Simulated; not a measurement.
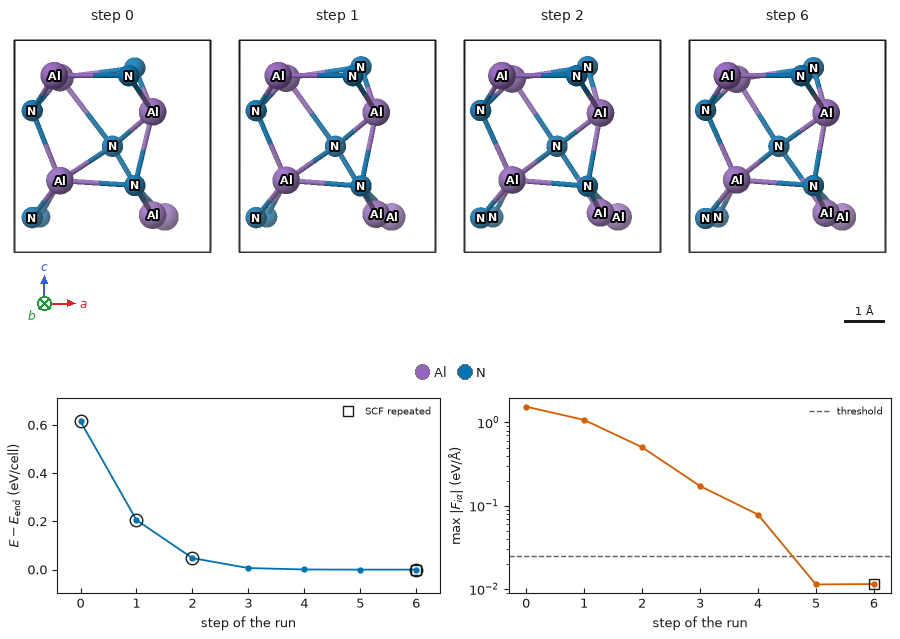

Frames of a relaxation of a defect cell of composition Al8N9 (cell charge −2) (coarse preliminary run), marked on the history of the run. A ball-and-stick model of the cell of the calculation (origin shifted), seen along the b axis.

Case: N interstitial, charge -2, atoms relaxed at the host's cell.

Theory: DFT PBE, scalar-relativistic, plane waves, PAW.

The input:
```yaml
crystal:
  lattice:
    - [0.0, 0.0, 5.0180433219]
    - [-3.1302084199, -5.4216800216, 0.0]
    - [6.2604168399, 0.0, 0.0]
  atoms:
    - { symbol: Al, position: [0.4777412309, 0.324821271, 0.1624106355], spin: 0.1 }
    - { symbol: Al, position: [0.5402841474, 0.3333333333, 0.6666666667] }
    - { symbol: Al, position: [0.4777412309, 0.8375893645, 0.1624106355], spin: 0.1 }
    - { symbol: Al, position: [0.4777412309, 0.8375893645, 0.675178729], spin: 0.1 }
    - { symbol: Al, position: [1.0051981245, 0.1621179496, 0.8378820504], spin: 0.1 }
    - { symbol: Al, position: [1.0051981245, 0.1621179496, 0.3242358992], spin: 0.1 }
    - { symbol: Al, position: [1.0051981245, 0.6757641008, 0.8378820504], spin: 0.1 }
    - { symbol: Al, position: [0.9757426616, 0.6666666667, 0.3333333333] }
    - { symbol: "N", position: [0.8638328173, 0.3366486763, 0.1683243381] }
    - { symbol: "N", position: [0.901796316, 0.3333333333, 0.6666666667] }
    - { symbol: "N", position: [0.8638328173, 0.8316756619, 0.1683243381] }
    - { symbol: "N", position: [0.8638328173, 0.8316756619, 0.6633513237] }
    - { symbol: "N", position: [0.3869324452, 0.1847740138, 0.8152259862], spin: 0.1 }
    - { symbol: "N", position: [0.3869324452, 0.1847740138, 0.3695480275], spin: 0.1 }
    - { symbol: "N", position: [0.3869324452, 0.6304519725, 0.8152259862], spin: 0.1 }
    - { symbol: "N", position: [0.3562474179, 0.6666666667, 0.3333333333] }
    - { symbol: "N", position: [0.2731489367, 0.0, 0.0], spin: 0.1 }
  host:
    lattice:
      - [3.1302084199, 0.0, 0.0]
      - [-1.56510421, 2.7108400108, 0.0]
      - [0.0, 0.0, 5.0180433219]
    atoms:
      - { symbol: Al, position: [0.6666666667, 0.3333333333, 0.4992342259] }
      - { symbol: Al, position: [0.3333333333, 0.6666666667, 0.9992342259] }
      - { symbol: "N", position: [0.6666666667, 0.3333333333, 0.8807657741] }
      - { symbol: "N", position: [0.3333333333, 0.6666666667, 0.3807657741] }
total_charge: -2
basis:
  ecutwfc: 420
  xc_grid: 2
kpoints:
  mp_grid: { grid: [1, 1, 1], shift: [0.0, 0.0, 0.0] }
hamiltonian:
  xc: pbe
scf:
  occupations: { method: gaussian, width: 0.01 }
output:
  forces: true
  stress: false
  eigenvalues: true
  populations: true
  charged_corrections:
    defect_position: [0.20833333, 0.0, 0.0]
    epsilon: [[8.2944, 0.0, 0.0], [0.0, 8.2944, 0.0], [0.0, 0.0, 9.8365]]
magnetization:
  spin_polarized: true
relax:
  adjacent_minimum: "off"
  f_tol: 0.025
  max_steps: 45
```

Run as
```bash
dft run input.yaml --threads 4 --pin off --max-ram 10240MiB --backend cpu --events-out ev --progress --plain --runs-dir out
```

### What happens along the run?

The largest move is that of N17, 0.22 Å along −a. Largest moves by element: N 0.22 Å, Al 0.06 Å. The cell doesn't change. Near-neighbour distances that change, for instance: Al5–N17 2.213 → 2.029 Å, Al1–N17 2.038 → 2.095 Å, Al5–N13 1.931 → 1.987 Å, Al1–N16 1.951 → 2.005 Å. Among the angles between lasting bonds that change: Al5–N17–Al6 86.9° → 94.3°, N12–Al4–N17 122.1° → 129.2°, Al1–N17–Al3 96.9° → 90.1°. Over 5 accepted moves (6 points after the start) the energy falls by 0.615 eV per cell of the calculation. The largest force component goes from 1.5 to 0.011 eV/Å. 1 step only repeated the SCF at the same geometry. From step 0 to 1: N17 moves most (0.05 Å), energy −0.409 eV per cell of the calculation. From step 1 to 2: N17 moves most (0.09 Å), energy −0.158 eV per cell of the calculation. From step 2 to 6: N17 moves most (0.08 Å), energy −47.9 meV per cell of the calculation.

```tsv
step	E − E(0), meV/atom	largest force component, eV/Å	note
0	0.00	1.5492	
1	-24.07	1.0742	
2	-33.34	0.5045	
3	-35.78	0.1726	
4	-36.12	0.0784	
5	-36.16	0.0114	
6	-36.16	0.0115	same geometry, SCF repeated
```

Limits of the set-up: the k-point mesh may be coarse for a cell with partly filled bands; the periodic images lie only 5.0 Å apart, so the values are limited by the cell's size; the cell is charged, on a uniform background, and energies carry no finite-size correction.

Timing: the PBE relaxation behind this (17 atoms in its input) needed 4.4 s of wall time on 4 threads of Arm Neoverse V2, with a peak memory of 0.26 GiB. The machine was shared, so the time is rough. The program was a development build.
